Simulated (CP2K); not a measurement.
## A series of single points on TiAl

System: TiAl (P4/mmm, 2 atoms in the cell).
Method: Kohn-Sham DFT of a periodic cell, PBEsol, GTH-PBE with UZH-TZVP basis, no spin polarisation (CP2K 2026.2).

The 6 runs differ only in the geometry, by an even scaling of the cell at fixed fractional positions. The structure derives from an entry of the Crystallography Open Database.

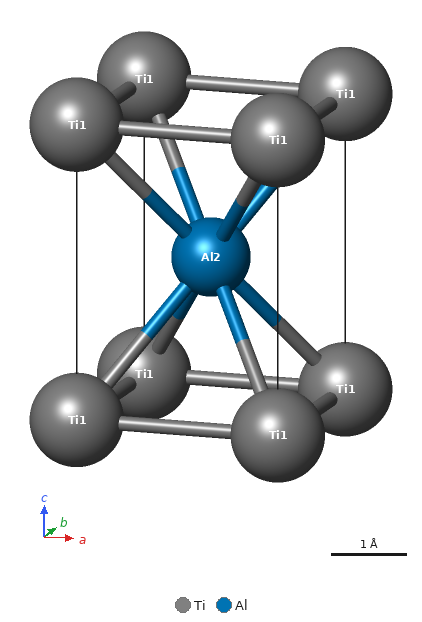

Figure 1. The structure of run 4 (ball-and-stick view of the cell of the calculation, seen slightly off an axis; atoms are numbered from 1 in the order of the input). An atom can appear more than once, as a periodic image.

**Input of run 4**
```
&GLOBAL
  PROJECT tial_eos
  RUN_TYPE ENERGY_FORCE
  PRINT_LEVEL LOW
&END GLOBAL
&FORCE_EVAL
  METHOD QS
  STRESS_TENSOR ANALYTICAL
  &DFT
    BASIS_SET_FILE_NAME BASIS_MOLOPT_UZH
    POTENTIAL_FILE_NAME POTENTIAL_UZH
    WFN_RESTART_FILE_NAME previous-RESTART.kp
    &MGRID
      CUTOFF 450
      REL_CUTOFF 60
      NGRIDS 5
    &END MGRID
    &QS
      METHOD GPW
      EPS_DEFAULT 1.0E-10
    &END QS
    &KPOINTS
      SCHEME MONKHORST-PACK 9 9 7
      GAMMA_CENTERED T
      SYMMETRY T
      SYMMETRY_BACKEND SPGLIB
    &END KPOINTS
    &SCF
      SCF_GUESS RESTART
      EPS_SCF 1.0E-6
      MAX_SCF 100
      ADDED_MOS 13
      CHOLESKY OFF
      EPS_EIGVAL 1.0E-7
      &DIAGONALIZATION ON
        ALGORITHM STANDARD
      &END DIAGONALIZATION
      &MIXING ON
        METHOD BROYDEN_MIXING
        ALPHA 0.4
        BETA 1.5
        NBUFFER 8
      &END MIXING
      &SMEAR ON
        METHOD FERMI_DIRAC
        ELECTRONIC_TEMPERATURE [K] 580.226
      &END SMEAR
    &END SCF
    &XC
      &XC_FUNCTIONAL
        &GGA_X_PBE_SOL
        &END GGA_X_PBE_SOL
        &GGA_C_PBE_SOL
        &END GGA_C_PBE_SOL
      &END XC_FUNCTIONAL
    &END XC
    &PRINT
      &KPOINTS ON
      &END KPOINTS
      &MULLIKEN ON
      &END MULLIKEN
      &MO ON
        ENERGIES T
        OCCUPATION_NUMBERS T
        &EACH
          QS_SCF 0
        &END EACH
        ADD_LAST NUMERIC
      &END MO
    &END PRINT
  &END DFT
  &SUBSYS
    &CELL
      A 2.8560906138 0.0000000000 0.0000000000
      B 0.0000000000 2.8560906138 0.0000000000
      C 0.0000000000 0.0000000000 4.0859822404
      PERIODIC XYZ
    &END CELL
    &COORD
      SCALED
      Ti  0.0000000000 0.0000000000 0.0000000000
      Al  0.5000000000 0.5000000000 0.5000000000
    &END COORD
    &KIND Ti
      BASIS_SET TZVP-MOLOPT-PBE-GTH-q12
      POTENTIAL GTH-PBE-q12
    &END KIND
    &KIND Al
      BASIS_SET TZVP-MOLOPT-PBE-GTH-q3
      POTENTIAL GTH-PBE-q3
    &END KIND
    &PRINT
      &ATOMIC_COORDINATES ON
      &END ATOMIC_COORDINATES
      &CELL ON
      &END CELL
    &END PRINT
  &END SUBSYS
  &PRINT
    &FORCES ON
    &END FORCES
    &STRESS_TENSOR ON
    &END STRESS_TENSOR
  &END PRINT
&END FORCE_EVAL
```

Command:
```bash
OMP_NUM_THREADS=1 cp2k.psmp -i tial_eos.inp -o tial_eos.out
```

Lattice vectors (Å) and fractional positions of run 4:
```
   2.856091    0.000000    0.000000
   0.000000    2.856091    0.000000
   0.000000    0.000000    4.085982
Ti  0.000000  0.000000  0.000000
Al  0.500000  0.500000  0.500000
```

Run 2 differs from it as follows:
```diff
-      A 2.8560906138 0.0000000000 0.0000000000
-      B 0.0000000000 2.8560906138 0.0000000000
-      C 0.0000000000 0.0000000000 4.0859822404
+      A 2.7989534074 0.0000000000 0.0000000000
+      B 0.0000000000 2.7989534074 0.0000000000
+      C 0.0000000000 0.0000000000 4.0042405724
```

**Results, with one run withheld**

| run | volume per atom (Å³) | free energy per atom, from the lowest run given (meV) | pressure (GPa) |
| --- | --- | --- | --- |
| 1 | 15.358 | 7.69 | 4.60 |
| 2 | 15.685 | ? | ? |
| 3 | 16.012 | 0.00 | −0.65 |
| 4 | 16.665 | 11.64 | −4.93 |
| 5 | 16.992 | 23.62 | −6.78 |
| 6 | 17.319 | 39.18 | −8.45 |

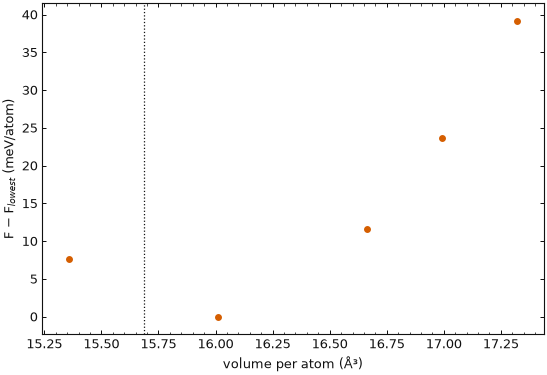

Figure 2. Free energy per atom of the runs given; the dotted line marks run 2.

Fit the runs given and predict run 2.

A cubic polynomial in V^(−2/3) (the Birch–Murnaghan form), fitted to the 5 runs given, misses them by under 0.01 meV per atom. With x = V^(−2/3) − 0.15464 Å⁻², it reads F = 5.7785 − 3558.6 x + 5.323e+05 x² − 2.6252e+05 x³ (meV per atom). At run 2 it gives 1.18 meV per atom, and the run itself gives 1.17. The slope of the fit gives a pressure −dF/dV of 1.84 GPa there, and the run prints 1.84 GPa. The fit has its minimum at 15.924 Å³ per atom, where V d²F/dV² gives 118 GPa. Cell shape and fractional positions are held, so this is the stiffness under even scaling; the relaxed bulk modulus wasn't computed.

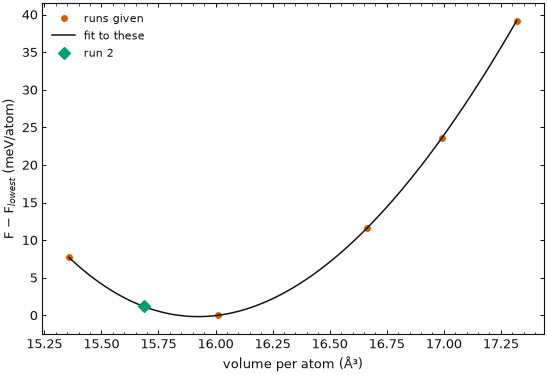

Figure 3. The fit and the withheld run.

**Some lines of the output (run 2)**
```
[...]
 CELL| Volume [angstrom^3]:                                            31.369782
 CELL_REF| Volume [angstrom^3]:                                        31.369782
                        Smear method:                                FERMI_DIRAC
  Step     Update method      Time    Convergence         Total energy    Change
  Fermi energy:                                                 0.35012376583339
  Total energy:                                               -60.06766271087758
  Total energy (extrapolated to T->0):                        -60.06735051216951
 MO| E(Fermi):            0.350124 a.u.          9.527352 eV
```

Time and hardware: 6 timed runs behind this (PBEsol single point; inputs of 2 atoms) took 39 to 61 s of wall time each (median 40 s), on one thread of Arm Neoverse V2. The hosts were shared with other jobs, which can slow a run.
